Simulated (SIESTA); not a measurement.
# Energy of ZrSeS along an even scaling of the cell

System: ZrSeS (P3m1, 3 atoms in the cell).
Method: Kohn-Sham DFT of a periodic cell, LDA, PseudoDojo 0.4 standard, converted to PSML, no spin polarisation (SIESTA 5.4.2).

The 7 runs differ only in the geometry, by an even scaling of the cell at fixed fractional positions. The structure derives from a Materials Project entry.

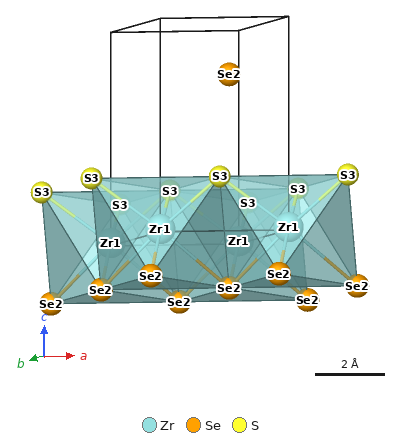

Figure 1. The structure of run 4 (polyhedral view of the cell of the calculation, seen at an oblique angle; polyhedra are completed across the faces of the cell; atoms are numbered from 1 in the order of the input). An atom can appear more than once, as a periodic image.

**Input of run 4**
```
SystemName                      ZrSeS
SystemLabel                     ZrSeS
NumberOfSpecies                 3
NumberOfAtoms                   3
%block ChemicalSpeciesLabel
  1  40 Zr
  2  34 Se
  3  16 S
%endblock ChemicalSpeciesLabel

LatticeConstant                 1.0 Ang
%block LatticeVectors
     3.7500238339     0.0000000000     0.0000000000
    -1.8750119169     3.2476159049     0.0000000000
     0.0000000000     0.0000000000     6.2348208942
%endblock LatticeVectors
AtomicCoordinatesFormat         Fractional
%block AtomicCoordinatesAndAtomicSpecies
     0.0000000000     0.0000000000     0.0125095500  1  Zr
     0.6666666667     0.3333333333     0.7533784300  2  Se
     0.3333333333     0.6666666667     0.2341120300  3  S
%endblock AtomicCoordinatesAndAtomicSpecies

%block kgrid.MonkhorstPack
    8   0   0  0.0
    0   8   0  0.0
    0   0   5  0.0
%endblock kgrid.MonkhorstPack
XC.Functional                   LDA
XC.Authors                      PW92
PAO.BasisSize                   DZP
PAO.EnergyShift                 0.003 Ry
Mesh.Cutoff                     800 Ry
OccupationFunction              FD
ElectronicTemperature           0.05 eV
MaxSCFIterations                120
SCF.MustConverge                false
SCF.Mixer.Method                Pulay
SCF.Mixer.Weight                0.25
SCF.Mixer.History               8
SCF.DM.Tolerance                5.0e-05
SCF.H.Tolerance                 1.0e-03 eV
WriteForces                     true
Charge.Mulliken                 end
%block PAO.Basis
  Zr 5
  n=4 0 2
    3.504 0.000
  n=5 0 2
    8.951 0.000
  n=4 1 2
    4.065 0.000
  n=5 1 1
    8.951
  n=4 2 2
    7.326 0.000
  Se 4
  n=4 0 2
    5.129 0.000
  n=4 1 2
    6.695 0.000
  n=3 2 2
    2.657 0.000
  n=4 2 1
    6.695
%endblock PAO.Basis
```

Command:
```bash
siesta ZrSeS.fdf > ZrSeS.out 2>&1
```

Lattice vectors (Å) and fractional positions of run 4:
```
   3.750024    0.000000    0.000000
  -1.875012    3.247616    0.000000
   0.000000    0.000000    6.234821
Zr  0.000000  0.000000  0.012510
Se  0.666667  0.333333  0.753378
S   0.333333  0.666667  0.234112
```

Run 2 differs from it as follows:
```diff
-     3.7500238339     0.0000000000     0.0000000000
-    -1.8750119169     3.2476159049     0.0000000000
-     0.0000000000     0.0000000000     6.2348208942
+     3.6993416233     0.0000000000     0.0000000000
+    -1.8496708116     3.2037238230     0.0000000000
+     0.0000000000     0.0000000000     6.1505562282
```

**Results, with one run withheld**

| run | volume per atom (Å³) | free energy per atom, from the lowest run given (meV) | pressure (GPa) | gap on the mesh (eV) |
| --- | --- | --- | --- | --- |
| 1 | 23.792 | 2.07 | 2.32 | 0.43 |
| 2 | 24.298 | ? | ? | ? |
| 3 | 24.804 | 0.00 | −1.52 | 0.49 |
| 4 | 25.311 | 7.48 | −3.16 | 0.52 |
| 5 | 25.817 | 19.88 | −4.64 | 0.54 |
| 6 | 26.323 | 36.69 | −5.98 | 0.56 |
| 7 | 26.829 | 57.48 | −7.15 | 0.58 |

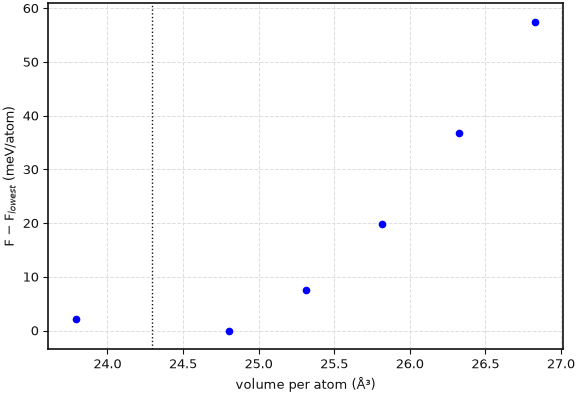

Figure 2. Free energy per atom of the runs given; the dotted line marks run 2.

What should run 2 give?

A cubic polynomial in V^(−2/3) (the Birch–Murnaghan form), fitted to the 6 runs given, misses them by at most 0.01 meV per atom. With x = V^(−2/3) − 0.11559 Å⁻², it reads F = 10.332 − 7382.9 x + 1.0961e+06 x² + 6.0709e+05 x³ (meV per atom). At run 2 it gives −2.01 meV per atom, and the run itself gives −2.00. The slope of the fit gives a pressure −dF/dV of 0.29 GPa there, and the run prints 0.29 GPa. The fit has its minimum at 24.376 Å³ per atom, where V d²F/dV² gives 91.1 GPa. Cell shape and fractional positions are held, so this is the stiffness under even scaling; the relaxed bulk modulus wasn't computed and can be far lower in a crystal of layers, chains or molecules like this one. The gap on the mesh goes, without turning, from 0.43 eV in run 1 to 0.58 eV in run 7; run 2 has 0.46 eV. These are gaps of this functional on this mesh, which can miss the band edges; they aren't the measured gap.

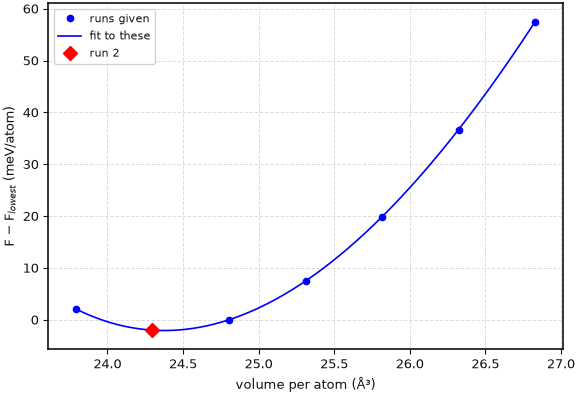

Figure 3. The fit and the withheld run.

**Some lines of the output (run 2)**
```
[...]
outcell: Cell volume (Ang**3)        :     72.8944
stepf: Fermi-Dirac step function
siesta: Etot    =     -4979.337094
siesta: FreeEng =     -4979.337094
        iscf     Eharris(eV)        E_KS(eV)     FreeEng(eV)     dDmax    Ef(eV) dHmax(eV)
siesta: E_KS(eV) =            -4980.8053
siesta: E_KS - E_eggbox =     -4980.8053
siesta: Etot    =     -4980.805310
siesta: FreeEng =     -4980.805547
siesta:         Fermi =      -5.739637
siesta: Cell volume =         72.894356 Ang**3
    Orbital volume contribution        =           3.064266 eV
```

Notes: Points of doubt noted for this run: mulliken charges of long orbitals. With a small basis of atomic orbitals these values can differ much from converged plane-wave results.

Timing: 7 timed runs behind this (LDA single point; inputs of 3 atoms) took 65 to 73 s of wall time each (median 68 s), on one thread of Arm Neoverse V1. The hosts were shared, so the times are rough.
